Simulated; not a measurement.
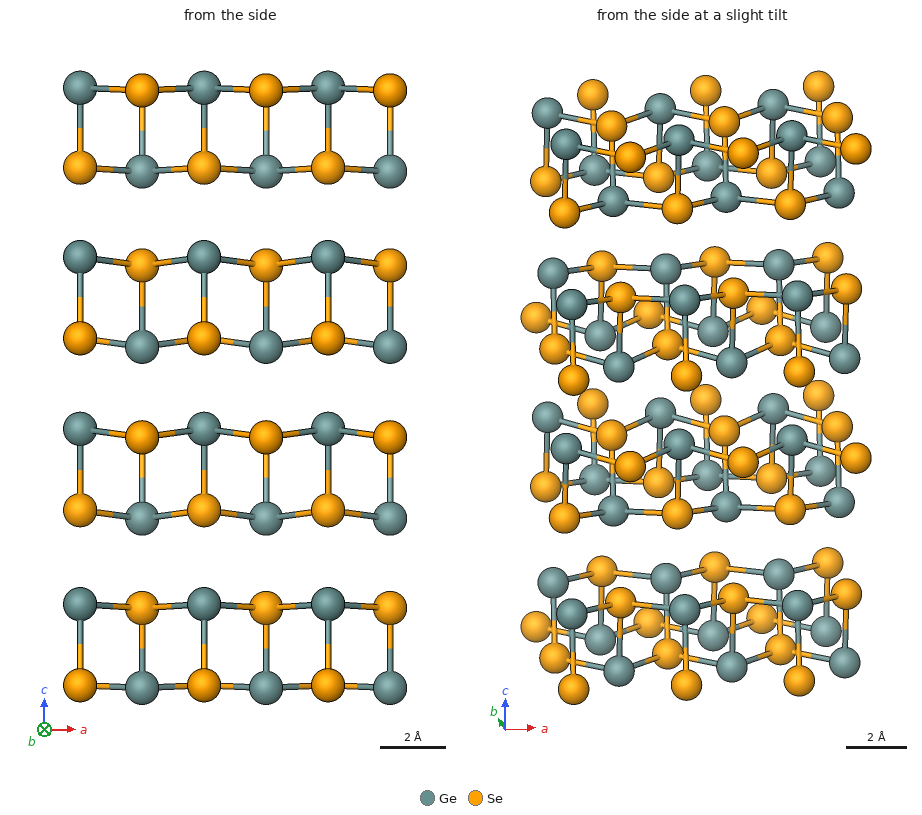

A ball-and-stick picture of a periodic slab, seen from the side and from the side at a slight tilt. The surface normal points up in side views; the vacuum is left out. 3×2 cells are drawn in the plane, with atoms at the edges repeated.

The cell holds 8 Ge, 8 Se. The slab was cut from bulk GeSe (Pnma).

> Give the termination of both faces.

The top face ends in Ge and Se, the bottom face in Ge and Se. The two faces are alike.

> What is its extent along the surface normal?

About 19 Å from the lowest to the highest atom.

> Write the layer sequence, upper face first.

Eight planes: GeSe / GeSe / GeSe / GeSe / GeSe / GeSe / GeSe / GeSe.

> Index the surface.

(1 0 0).

Theory: DFT PBEsol, scalar-relativistic, plane waves, PAW. Numerical settings: a 420 eV plane-wave basis, k-grid 9×8×1, Gaussian smearing of 0.05 eV, no spin polarisation.

> Where do the band edges lie below the vacuum level at the top face?

The valence edge lies 4.46 eV below it (ionisation potential) and the conduction edge 3.80 eV (electron affinity). These are Kohn-Sham band edges, only estimates of the true removal and addition energies, and on cut faces they can belong to dangling-bond states in place of the bulk bands.

The starting point was a structure based on an entry of the Crystallography Open Database, from which, or from its relaxed cell, a slab was cut. The atoms were relaxed in a fixed cell with DFT PBEsol, scalar-relativistic, plane waves, PAW.

Time and hardware: the PBEsol relaxation behind this (16 atoms in its input) needed 16 min on 2 threads of Arm Neoverse V2, with a peak memory of 2.1 GiB. Launch command: `dft run input.yaml --threads 2 --pin off --max-ram 5120MiB --backend cpu --events-out ev --progress --plain --runs-dir out`. The host was shared, and the program was a development build.
